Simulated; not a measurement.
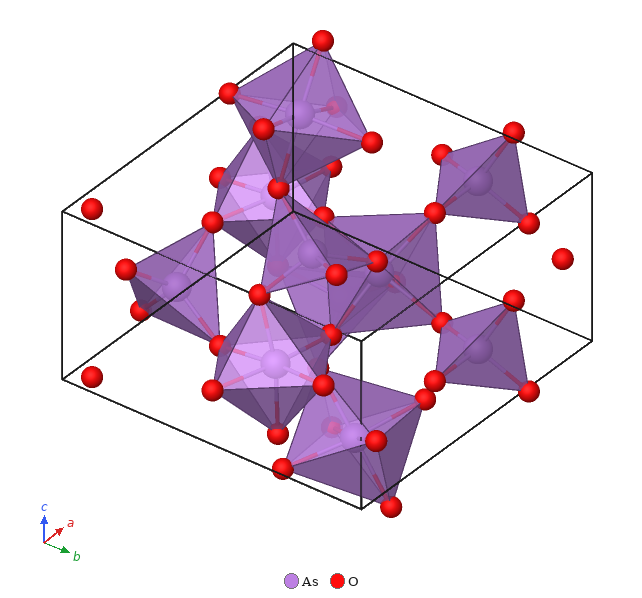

This polyhedral model is shown from a general direction. One conventional unit cell is framed, with atoms on its boundary repeated. Some neighbours outside the box are added. Cell: a = 8.619 Å, b = 8.619 Å, c = 4.634 Å, α = 90.00°, β = 90.00°, γ = 90.00°.

Explain the picture.

Formula: As₂O₅. Space group: P4_12_12 (No. 92). Lattice: primitive tetragonal. The cell comprises 4 formula units: 8 As, 20 O. O is coordinated by two As in a bent arrangement at about 1.7 to 1.9 Å. As takes two kinds of site: 4a with six O in a distorted octahedral arrangement at about 1.8 to 1.9 Å; 4a with four O in a distorted tetrahedral arrangement at about 1.7 Å. The bonds build a three-dimensional framework.

The structure comes from a structure listed in the Materials Project. Earlier steps of the study may have refined or changed the cell and positions. A calculation with the program used it as input.

At this level of theory the cell isn't at rest (compressed, at 7 GPa), so its distances can differ from those at equilibrium, the more so the softer the solid.

Time and hardware: the run behind this (28 atoms in its input) took 87 s on one thread of Arm Neoverse V2. Command: `dft run input.yaml --threads 1 --pin off --max-ram 2560MiB --backend cpu --events-out ev --progress --plain --runs-dir out`. The host was shared with other jobs. The program was a development build.
